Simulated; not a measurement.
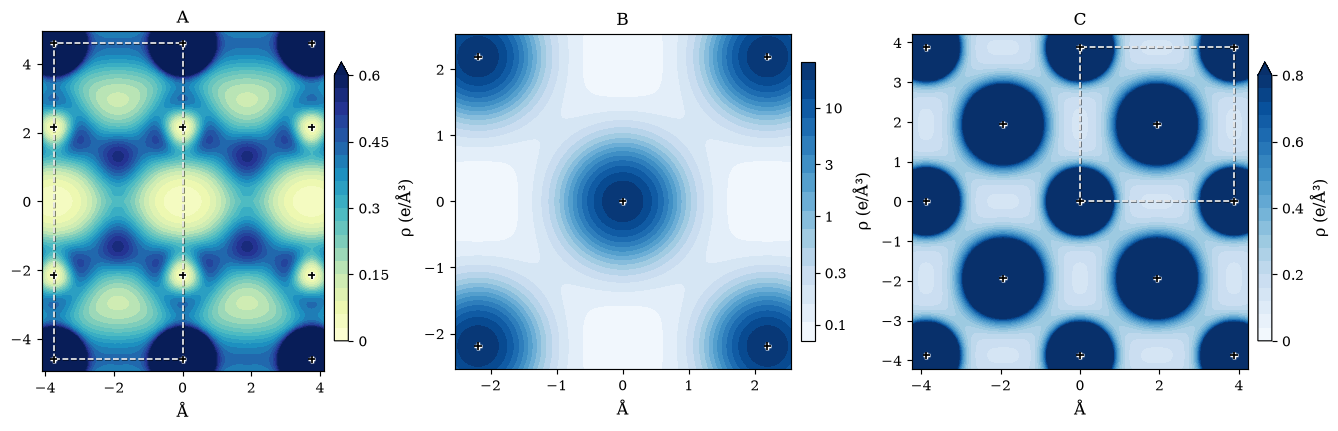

The valence charge density (pseudo) of 3 systems, each on a plane through atoms (crosses mark nuclei in the plane).

Level of theory: DFT PBEsol, scalar-relativistic, plane waves, PAW.

System 1: CoSi₂, the (100) plane of the conventional cell. Space group R-3m; not relaxed (largest force 1.5 eV/Å); computed pressure about 3 GPa in this cell; computed without spin polarisation.

```yaml
crystal:
  lattice:
    - [2.65625, 0.00000, -2.65625]
    - [-2.65625, 2.65625, 0.00000]
    - [5.31251, 5.31251, 5.31251]
  atoms:
    - { symbol: Co, position: [0.00000, 0.00000, 0.00000] }
    - { symbol: Co, position: [0.66667, 0.33333, 0.33333] }
    - { symbol: Co, position: [0.33333, 0.66667, 0.66667] }
    - { symbol: Si, position: [0.00000, 0.00000, 0.26630] }
    - { symbol: Si, position: [0.66667, 0.33333, 0.59963] }
    - { symbol: Si, position: [0.33333, 0.66667, 0.93297] }
    - { symbol: Si, position: [0.66667, 0.33333, 0.06703] }
    - { symbol: Si, position: [0.33333, 0.66667, 0.40037] }
    - { symbol: Si, position: [0.00000, 0.00000, 0.73370] }
```

System 2: Cd, the (100) plane of the conventional cell. Space group Fm-3m.

System 3: MnPt₃, the (100) plane of the conventional cell. Space group Pm-3m; spin-polarised.

```
CELL_PARAMETERS angstrom
3.87324 0.00000 0.00000
0.00000 3.87324 0.00000
0.00000 0.00000 3.87324
ATOMIC_POSITIONS crystal
Mn 0.00000 0.00000 0.00000
Pt 0.00000 0.50000 0.50000
Pt 0.50000 0.00000 0.50000
Pt 0.50000 0.50000 0.00000
```

Match each panel to its system.

Panel A is system 1, CoSi₂: the plane holds Co and Si. Co–Si (2.45 Å): the density is about 0.4 e/Å³ at the midpoint. Panel B is system 2, Cd: the plane holds Cd. Cd–Cd (3.10 Å): ρ is about 0.16 e/Å³ halfway. Panel C is system 3, MnPt₃: the plane holds Mn and Pt. Mn–Pt (2.74 Å): ρ at the midpoint is about 0.32 e/Å³.

Wall time of the runs: PBEsol single point (3 atoms), 4.8 s on 2 threads; PBEsol cell relaxation (2 runs), 2.7 to 32 s each on 1 to 2 threads. They ran on Intel Xeon 6975P-C (Granite Rapids). Launch command of the longest: `dft run input.yaml --threads 2 --pin off --max-ram 6144MiB --backend cpu --events-out ev --progress --plain --runs-dir out`. The times give a sense of scale, and aren't a controlled comparison. The hosts were shared, so the times are rough. The program was a development build.
